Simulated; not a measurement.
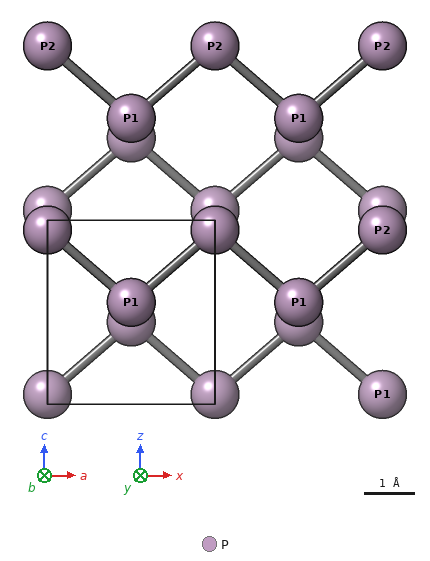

A scan of a crystal of P (Imma): the ratio of the cell's length along z to its lengths across, counted as 1 for the reference, is changed at fixed volume (a c/a path), with the atoms kept at their fractional coordinates. x, y and z are the Cartesian axes of the input. The picture shows the reference cell. Style: ball-and-stick. Shown: the conventional cell (2 times the calculation's cell), repeated 2 × 1 × 2 with one cell outlined, along the b axis. Lengths and directions refer to the drawn axes.

The calculation used DFT r2SCAN, scalar-relativistic, plane waves, PAW. (plane-wave cutoff 500 eV; k-point mesh 20 × 20 × 20; occupations gaussian; smearing width 0.15 eV; no spin polarisation). Energies (free energies at the smearing named) are counted from the cell as listed in its source, which wasn't relaxed.

Input file:
```yaml
crystal:
  lattice:
    - [-1.6915100431, 2.5151650373, 1.8589441358]
    - [1.6915100431, -2.5151650373, 1.8589441358]
    - [1.6915100431, 2.5151650373, -1.8589441358]
  atoms:
    - { symbol: P, position: [0.80330911, 0.05330911, 0.75] }
    - { symbol: P, position: [0.19669089, 0.94669089, 0.25] }
basis:
  ecutwfc: 500
kpoints:
  mp_grid: { grid: [20, 20, 20] }
hamiltonian:
  xc: r2scan
scf:
  occupations: { method: gaussian, width: 0.15 }
output:
  forces: true
  stress: true
  eigenvalues: true
```

Launched with:
```bash
dft run input.yaml --threads 1 --pin off --max-ram 2560MiB --backend cpu --events-out ev --progress --plain --runs-dir out
```

### Predict the energy profile (the relative ratio: 0.80, 0.85, 0.92, 0.96, 1.00, 1.05, 1.10, 1.20).

| axial ratio over its reference value | energy change (meV/atom) |
| --- | --- |
| 0.80 | 271.5 |
| 0.85 | 151.0 |
| 0.92 | 40.8 |
| 0.96 | 9.9 |
| 1.00 | 0.0 |
| 1.05 | 12.2 |
| 1.10 | 43.0 |
| 1.20 | 135.8 |

The lowest computed point lies at the relative ratio 1.00 (0.0 meV/atom). The unrelaxed reference is under a pressure of 1.6 GPa. The distortion keeps the space group Imma. At the relative ratio 0.80 the cell of the drawing goes a 3.383 → 3.644 Å, b 5.030 → 5.419 Å, c 3.718 → 3.204 Å.

The computed profile:

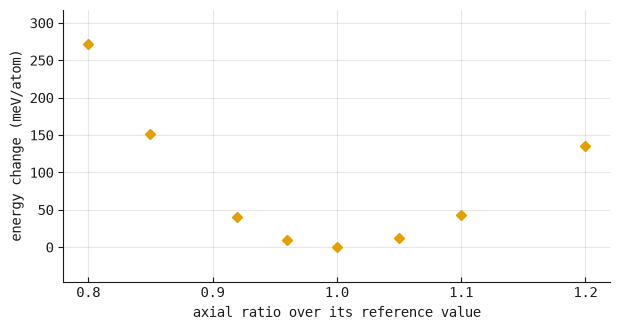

Timing: 8 of the runs behind this (r2SCAN single point; inputs of 2 atoms) took 46 s to 2.4 min of wall time each (median 58 s), on one thread of AMD EPYC (Zen 3) or Intel Xeon Platinum 8259CL (Skylake/Cascade Lake). The hosts were shared with other jobs. The program was a development build.
